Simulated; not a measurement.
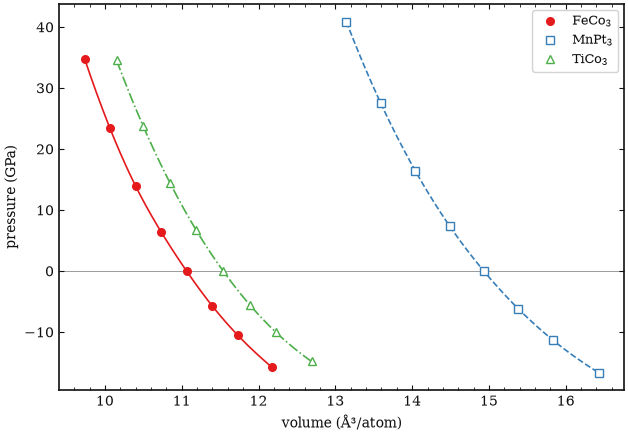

**Figure.** Pressure against volume, with one curve for each compound, for FeCo₃, MnPt₃ and TiCo₃ (all in space group Pm-3m (No. 221)).

The fitted equilibrium volumes, smallest first, are FeCo₃ 11.06, TiCo₃ 11.54, MnPt₃ 14.93 Å³/atom. The fitted bulk moduli, smallest first, are TiCo₃ 199, FeCo₃ 202, MnPt₃ 226 GPa. For FeCo₃, the pressure falls from 34.78 GPa at volume 9.736 Å³/atom to −15.71 GPa at 12.169 Å³/atom, and changes sign near 11.06 Å³/atom. For MnPt₃, the pressure falls from 40.87 GPa at volume 13.143 Å³/atom to −16.66 GPa at 16.429 Å³/atom, and changes sign near 14.93 Å³/atom. For TiCo₃, the pressure falls from 34.55 GPa at volume 10.152 Å³/atom to −14.82 GPa at 12.690 Å³/atom, and changes sign near 11.54 Å³/atom.

Computed with an electronic-structure code: third-order Birch-Murnaghan fit to density functional energies at scaled volumes of the given relaxed cell, shape and atoms relaxed at each volume (as far as symmetry leaves them free); energies count from the fitted minimum; plane waves with PAW datasets, Γ-centred k mesh. Level: r2SCAN, collinear spin.

wave cutoff 500 eV; k mesh 12×12×12; occupations Gaussian; smearing width 0.1 eV.

Limits of the calculation: state may not be the lowest.

Wall time of the runs with 4 atoms in the input, where recorded: r2SCAN single point (21 runs), 94 s to 3.7 min each; r2SCAN cell relaxation (3 runs), 4.6 to 8.4 min each. They ran on one thread of Intel Xeon Platinum 8259CL (Skylake/Cascade Lake) or Intel Xeon at 2.5 GHz (Skylake/Cascade Lake). Each time covers all that its run computed. The hosts were shared with other jobs. The program was a development build.
